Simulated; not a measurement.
A point defect in SiO2. A set of calculations on one system.

Supercell: a = 9.51 Å, b = 9.51 Å, c = 9.51 Å, α = 117.52°, β = 117.52°, γ = 94.36°.

Method: DFT PBE, scalar-relativistic, plane waves, PAW.

Core electrons are frozen (PAW), so the maps are meaningful between the atoms, not at the nuclei.

## 1. The defect

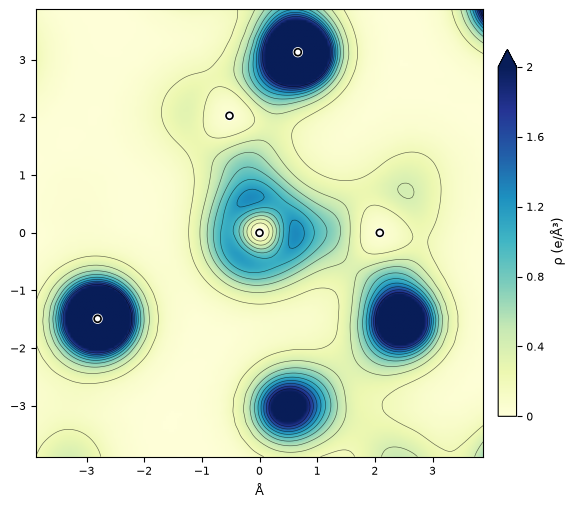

A point defect in SiO2, in a 48-site supercell (relaxed): valence pseudo-density, on a plane through the defect site (centre) and two of its neighbours; periodic copies of the defect may show near the edges. Circles mark nuclei.

Host space group P4_32_12; k mesh 2×2×2, Gaussian smearing of 0.05 eV; spin-polarised. The whole host distorts in the relaxation (its database cell isn't a minimum at this level), so more than the defect changes. The defect started at one place with small seeded moments; other sites and spin states weren't tried.

**Which defect is it: interstitial Li, S on an oxygen site or an oxygen vacancy?**

S on an oxygen site: the site holds an atom whose density differs from that of its host twins. Counted by group, the number of valence electrons is unchanged (the map also holds any semicore shells that the PAW files keep).

## 2. States near the Fermi level

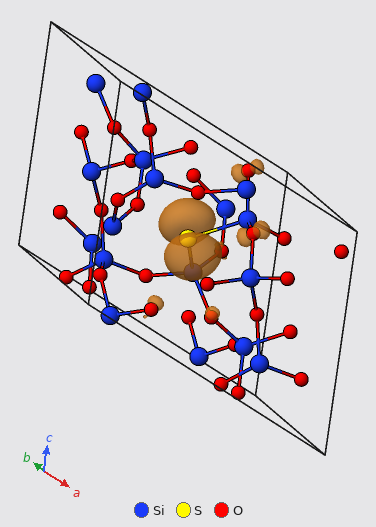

S on an oxygen site in SiO2 (48-site supercell, relaxed). Density of the Kohn–Sham states between −2.41 and −2.30 eV from the Fermi level (set midway between the highest filled and lowest empty level), scaled to one electron: orange surface at 0.04 1/Å³, in the supercell (defect at the centre) seen slightly off an axis.

**Describe this state.**

The summed density of these states is localised: about 95 % of it stands above the even share that like atoms far from the site hold, and about 75 % lies on the three atoms within 2.5 Å of the site, out of 48. The largest shares are on the S atom at the site (75 %).
- Shares are sums over atomic cells sized by the Bader volumes.
- Projected on a minimal set of atomic orbitals, a measure other than the cells, its character is S 3p (75 %) and O 2p (20 %).
- The window holds 2 spin-orbitals, filled.
- The perfect supercell's gap on this k mesh is 5.7 eV (semilocal functionals narrow gaps, and a coarse mesh can miss the band edges).

## 3. Changing the charge

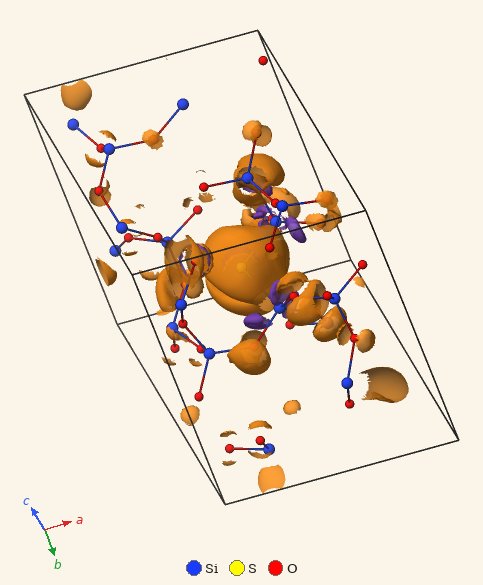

S on an oxygen site in SiO2 (48-site supercell, charge +1 at the neutral defect's positions). Change of density from the neutral defect, for each electron removed, positive where density is lost: orange surfaces at +0.006 and purple ones at −0.006 1/Å³, in the supercell (defect at the centre) seen at an oblique angle (the regions close to the nuclei are left out). Cores are masked to 0.8 Å (Si), 0.7 Å (S) and 0.6 Å (O).

Host space group P4_32_12; k mesh 2×2×2, Gaussian smearing of 0.05 eV; spin-polarised; the charge is compensated by a uniform background, with no correction for the cell's size. The whole host distorts in the relaxation (its database cell isn't a minimum at this level), so more than the defect changes. The S atom has relaxed 0.7 Å away from where it was put; distances are from its end position. The defect started at one place with small seeded moments; other sites and spin states weren't tried.

**Where does the charge come from or go?**

The map is the change of the whole density, so it holds the host's screening as well as the carrier: about 40 % of it stands above the even share that like atoms far from the site hold, and about 30 % lies on the three atoms within 2.5 Å of the site, out of 48. The largest shares are on the S atom at the site (30 %).
Shares are sums over atomic cells sized by the Bader volumes.
The moment goes from 0.0 to 0.9 μB; a value that isn't whole means levels partly filled, by the smearing or over the k-points.
The moment changes by about one μB, so the electron removed is of one spin; this alone doesn't say whether it belongs to the defect or to a host band.

Time and hardware: 5 timed runs behind this (inputs of 48 atoms) took 7.3 s to 4 min of wall time each (median 3.3 min), on 4 threads of Arm Neoverse V1. Launch command: `dft run input.yaml --threads 4 --pin off --max-ram 10240MiB --backend cpu --events-out ev --progress --plain --runs-dir out`. The machines were shared with other jobs. The program was a development build.
